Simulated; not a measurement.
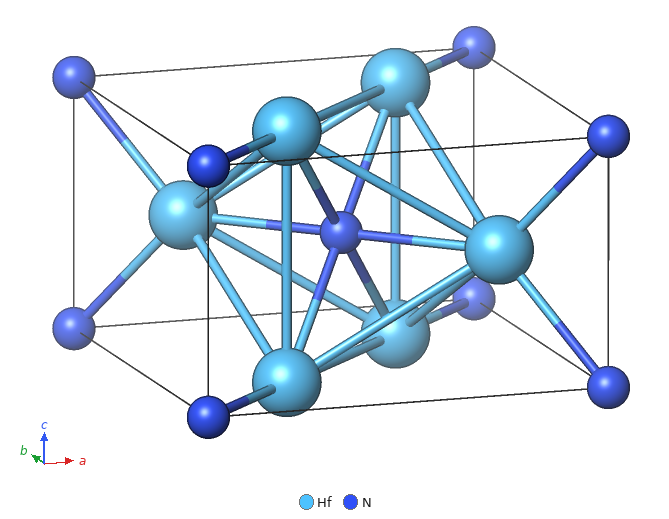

Shown here is a ball-and-stick view of the crystal, taken from a general direction. The lines enclose the simulation cell; boundary atoms appear with their images.

Full input:
```yaml
crystal:
  lattice:
    - [5.3251070783, 0.0, 0.0]
    - [0.0, 5.3251070783, 0.0]
    - [0.0, 0.0, 3.2499869526]
  atoms:
    - { symbol: Hf, position: [0.2954865866, 0.2954865866, 0.0] }
    - { symbol: Hf, position: [0.7045134134, 0.7045134134, 0.0] }
    - { symbol: Hf, position: [0.7954865866, 0.2045134134, 0.5] }
    - { symbol: Hf, position: [0.2045134134, 0.7954865866, 0.5] }
    - { symbol: "N", position: [0.0, 0.0, 0.0] }
    - { symbol: "N", position: [0.5, 0.5, 0.5] }
basis:
  ecutwfc: 500
kpoints:
  mp_grid: { grid: [6, 6, 10] }
hamiltonian:
  xc: r2scan
scf:
  occupations: { method: gaussian, width: 0.15 }
output:
  forces: true
  stress: true
  eigenvalues: true
  write_density: true
  write_potential: true
  elf: true
  volumetric_format: npy
```
Run as:
```sh
dft run input.yaml --threads 2 --pin off --max-ram 5120MiB --backend cpu --events-out ev --progress --plain --runs-dir out
```

Electronic-structure method: unnamed code, DFT r2SCAN, scalar-relativistic, plane waves, PAW. Parameters: a 500 eV plane-wave basis, a 6×6×10 mesh of k-points, Gaussian smearing of 0.15 eV, no spin polarisation.

### Is it conducting or gapped at this level?

No gap: in this calculation bands cross the Fermi level.

### Would the cell expand or shrink if it could?

The computed pressure is 0.0 GPa, close to zero.

The initial geometry was a structure listed in the Materials Project. Earlier steps of the study, as a rule a relaxation of our own, may have changed the cell and positions, so they can lie some per cent off the listed ones. It went into a calculation with the program.

The r2SCAN single point behind this (6 atoms in its input) took 12 s on 2 threads of virtual AMD Turin (Zen 5), with a peak memory of 0.79 GiB. The host was shared, so the time is rough. The program was a development build.
